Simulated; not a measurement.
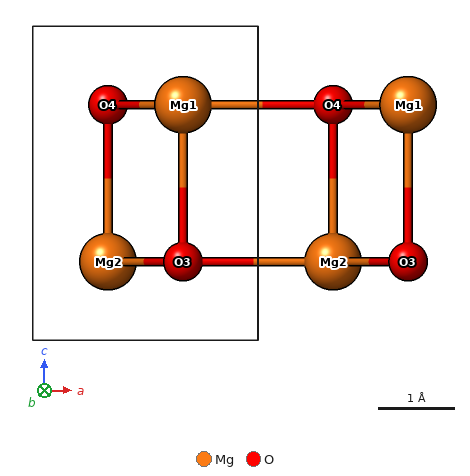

**Figure 1.** The structure (ball-and-stick view of the cell of the calculation, repeated 2 × 1 × 1, along the b axis; atoms are numbered from 1 in the order of the input). Near neighbours in the crystal (not all of them lie inside the picture): Mg has 5 O at 2.00 to 2.09 Å; O has 5 Mg at 2.00 to 2.09 Å.

**Single-point calculation, with input and output: MgO**

- system: MgO (Cmcm, 4 atoms in the cell)
- method: DFT, LDA, plane waves, PAW, no spin polarisation

The structure derives from a Materials Project entry. Some settings of this run were made unusual or wrong on purpose. Figures and captions count atoms from 1; the log counts them from 0 in places.

## Input file
```yaml
crystal:
  lattice:
    - [3.4515140841, 0.0, 0.0]
    - [-1.7257570421, 3.0192917963, 0.0]
    - [0.0, 0.0, 4.17804122]
  atoms:
    - { symbol: Mg, position: [0.6666666667, 0.3333333333, 0.75] }
    - { symbol: Mg, position: [0.3333333333, 0.6666666667, 0.25] }
    - { symbol: O, position: [0.6666666667, 0.3333333333, 0.25] }
    - { symbol: O, position: [0.3333333333, 0.6666666667, 0.75] }
basis:
  ecutwfc: 420
kpoints:
  mp_grid: { grid: [6, 6, 6] }
hamiltonian:
  xc: lda
scf:
  occupations: { method: gaussian, width: 0.05 }
  mixing: { algorithm: broyden, beta: 1.0, ndim: 1, preconditioner: none }
  max_iter: 60
output:
  forces: true
  eigenvalues: true
  stress: true
```

Launched with:
```bash
dft run input.yaml --threads 1 --pin off --max-ram 2560MiB --backend cpu --events-out ev --progress --plain --runs-dir out
```

## The program's output
```
Engine: dft, x86_64-unknown-linux-gnu
Pseudopotentials: kind: paw
Pseudopotential: Mg, paw, valence charge 10, recommended cutoff 420 eV (normal), Mg.paw
Pseudopotential: O, paw, valence charge 6, recommended cutoff 420 eV (normal), O.paw
Functional definition: SPW92
  exchange = slater_x
  correlation = pw_c
Crystal: 4 atoms, lattice volume = 43.540 Å³
Basis set: ecut = 420 eV, 823 PW (Γ)
Bands: 20, of which v1, the nominal top of the filled ones, is band 16 counted from 1 (15 counted from 0)
Symmetry: 8 space group operations
Space group: Cmcm (ITA 63), of the structure as read, at distance tolerance 3.5e-5 Å
k-points: 52 of 216
Non-local potential: Mg, projectors of the file, l = 0: 3, l = 1: 2, l = 2: 1
Non-local potential: O, projectors of the file, l = 0: 2, l = 1: 2, l = 2: 1
PAW form: soft (Blöchl's): semilocal exchange-correlation on the pseudo side does not see the compensation charge
PAW frozen core: Mg, regenerated for the run's functional, and the local potential with it (the file was generated under x = pbe(κ = 0.804, μ = 0.2195149727645171), c = pbe(β = 0.06672455060314922))
PAW frozen core: O, regenerated for the run's functional, and the local potential with it (the file was generated under x = pbe(κ = 0.804, μ = 0.2195149727645171), c = pbe(β = 0.06672455060314922))
PAW one-centre angular grid: Mg, 110 points (default); XC on 64 Gauss nodes
PAW one-centre angular grid: O, 110 points (default); XC on 64 Gauss nodes
Initial density: superposition of atomic densities (neutral atoms: chi_scale 0, normalization atom), corrected by the library's trained network
Initial wavefunctions: pseudopotential atomic-orbital guess
Functional: x = slater, c = lda
SCF iter   1: F=—  HF=-4919.844062 eV  |F-HF|=—  |Δ(HF+E_count)|=         —  Δρ=1.65e-2  dr2=9.91e-2  ethr=1.77e-3  ⟨swp⟩=5.5  Hψ=4833  notcnv=0
SCF iter   2: F=—  HF=-4919.912700 eV  |F-HF|=—  |Δ(HF+E_count)|=   6.86e-2  Δρ=3.28e-2  dr2=3.59e-1  ethr=3.10e-4  ⟨swp⟩=3.8  Hψ=2592  notcnv=0  κ⁻¹=1.0e0(r=1)
SCF iter   3: F=—  HF=-4919.809563 eV  |F-HF|=—  |Δ(HF+E_count)|=   1.03e-1  Δρ=2.72e-3  dr2=1.73e-3  ethr=3.10e-4  ⟨swp⟩=2.2  Hψ=1682  notcnv=0  κ⁻¹=1.0e0(r=1)
SCF iter   4: F=—  HF=-4919.808707 eV  |F-HF|=—  |Δ(HF+E_count)|=   8.56e-4  Δρ=1.09e-3  dr2=2.21e-4  ethr=5.41e-6  ⟨swp⟩=2.0  Hψ=2088  notcnv=0  κ⁻¹=1.0e0(r=1)
SCF iter   5: F=—  HF=-4919.808469 eV  |F-HF|=—  |Δ(HF+E_count)|=   2.37e-4  Δρ=4.00e-4  dr2=4.44e-5  ethr=6.91e-7  ⟨swp⟩=2.0  Hψ=1696  notcnv=0  κ⁻¹=1.0e0(r=1)
SCF iter   6: F=—  HF=-4919.808500 eV  |F-HF|=—  |Δ(HF+E_count)|=   3.05e-5  Δρ=7.41e-4  dr2=1.82e-4  ethr=1.39e-7  ⟨swp⟩=2.2  Hψ=1799  notcnv=0  κ⁻¹=1.0e0(r=1)
SCF iter   7: F=—  HF=-4919.808449 eV  |F-HF|=—  |Δ(HF+E_count)|=   5.08e-5  Δρ=7.71e-5  dr2=1.27e-6  ethr=1.39e-7  ⟨swp⟩=2.0  Hψ=1456  notcnv=0  κ⁻¹=1.0e0(r=1)
SCF iter   8: F=—  HF=-4919.808448 eV  |F-HF|=—  |Δ(HF+E_count)|=   9.70e-7  Δρ=3.82e-5  dr2=2.39e-7  ethr=3.98e-9  ⟨swp⟩=2.0  Hψ=1870  notcnv=0  κ⁻¹=1.0e0(r=1)
SCF iter   9: F=-4919.808448 eV  HF=-4919.808448 eV  |F-HF|=7.41e-8  |Δ(HF+E_count)|=   3.17e-7  Δρ=1.61e-5  dr2=8.18e-8  ethr=3.13e-10  ⟨swp⟩=5.0  Hψ=4531  notcnv=0
SCF 1 converged in 9 iterations: F = -4919.808448 eV  dr2 = 8.18e-8
  greatest PAW one-centre occupation: 1.000 electrons in one spin orbital (limit 2), on the Mg atom at site 1 (counted from 0), in its partial waves of l = 1
```

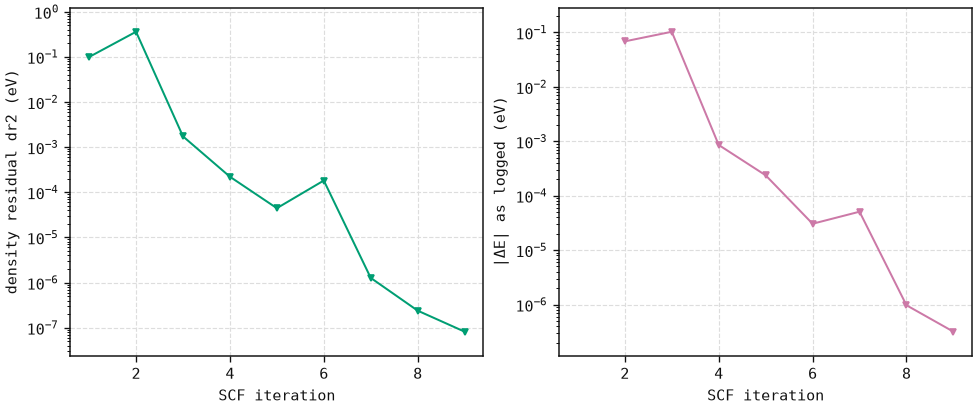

**Figure 2.** Convergence of the self-consistent field: density residual dr2 and size of the energy change against the SCF iteration. The residual falls unevenly and jumps up by a factor of two or more 2 times on the way down.

```
SCF converged after 9 iterations
Stability not checked: this state was not tested for a lower state beside it, because the mixer in use, unlike msr1, does not test its closes by its own steps (another_mixer; see scf.mixing.algorithm and scf.lower_state_search)
Free energy (F): -4919.808448 eV
Harris-Foulkes:  -4919.808448 eV  (|F-HF|=7.41e-8)
Internal energy: -4919.808448 eV  (E = F + TS)
E sigma→0 (E₀):  -4919.808448 eV
Fermi energy:    7.635332 eV
--- Per-component energies (eV) ---
  E_band       = -648.482478
  E_kinetic    = 508.533309
  E_local      = -3631.002655  (includes V_loc(G=0)·N_el)
  E_nonlocal   = 291.427452
  E_hartree    = 1288.741151
  E_xc         = -206.573472
  E_vxc        = -266.604208  (∫ρ·V_xc dr)
  E_paw        = -835.856452  (= ΣΔE_a)
  E_vpaw       = -128.334020  (= ΣTr[D̂ρ^β])
  E_aug_tail   = 0.005099  (compensation charges beyond the density's cutoff)
  E_ewald      = -2335.577681
  E_core_change = 0.494802  (= ΣΔE_core)
  E_smearing   = -0.000000  (= −TS)
  E_closure    = 0.000000  (closes the sum)
  Σ components = -4919.808448   (vs F -4919.808448, Δ=0.00e0)
--- Forces (eV/Å), atoms counted from 1 ---
  atom   1  Mg     0.00000000    -0.07531200     0.00000000
  atom   2  Mg    -0.00000000     0.07531200    -0.00000000
  atom   3  O      0.00000000    -0.08560534     0.00000000
  atom   4  O     -0.00000000     0.08560534    -0.00000000
  max |Σ_I F_I| component: 0.00e0 eV/Å
--- Stress (GPa, compression-positive) ---
       -1.533856       0.000000       0.000000
        0.000000      -3.295622       0.000000
        0.000000       0.000000      -3.436175
  P = ⅓ Tr σ = -2.7552 GPa (-27.552 kbar)
--- Band table (eV; the first three rows and the last of 52) ---
  k-point 0: bands = ["-65.4706", "-65.4567", "-32.9415", "-32.9176", "-32.9165", "-32.8883", "-32.8878", "-32.8598", "-10.7689", "-9.2840", "2.2184", "4.1654", "4.1900", "5.0971", "5.1222", "5.9438", "9.3269", "15.2437", "18.0414", "18.2350"]
  k-point 1: bands = ["-65.4697", "-65.4576", "-32.9367", "-32.9156", "-32.9146", "-32.8902", "-32.8897", "-32.8660", "-10.6687", "-9.3804", "2.3465", "4.2222", "4.2471", "5.0293", "5.0543", "5.4254", "9.8722", "14.7695", "18.1386", "18.3028"]
  k-point 2: bands = ["-65.4671", "-65.4601", "-32.9231", "-32.9102", "-32.9093", "-32.8956", "-32.8949", "-32.8822", "-10.3942", "-9.6480", "2.7559", "4.3822", "4.4073", "4.4255", "4.8491", "4.8735", "11.0131", "13.6597", "18.1629", "18.3250"]
  k-point 51: bands = ["-65.4628", "-65.4628", "-32.9485", "-32.9485", "-32.9088", "-32.9088", "-32.8719", "-32.8719", "-9.6800", "-9.6800", "2.1368", "2.1368", "3.8845", "3.8845", "5.3588", "5.3588", "13.4203", "13.4203", "17.3831", "17.3831"]
```

## What the run reported

- outcome: converged
- space group (tolerance 0.01 Å): Cmcm (63)
- electrons treated: 32
- free energy: −4919.8084 eV
- Fermi energy: 7.635 eV
- gap on the k-point mesh: 3.38 eV
- pressure: −2.76 GPa
- largest force (length of the vector): 0.086 eV/Å
- hardware: 1 thread of AMD EPYC (Zen 3), 189 GiB of memory available, shared host
- wall time: 4.1 s
- peak memory: 0.32 GiB

The input was spoiled on purpose: mixing far too strong (`scf.mixing`). It hardly changed the energy here: the run converged to that of the sound run within 1 meV per atom.
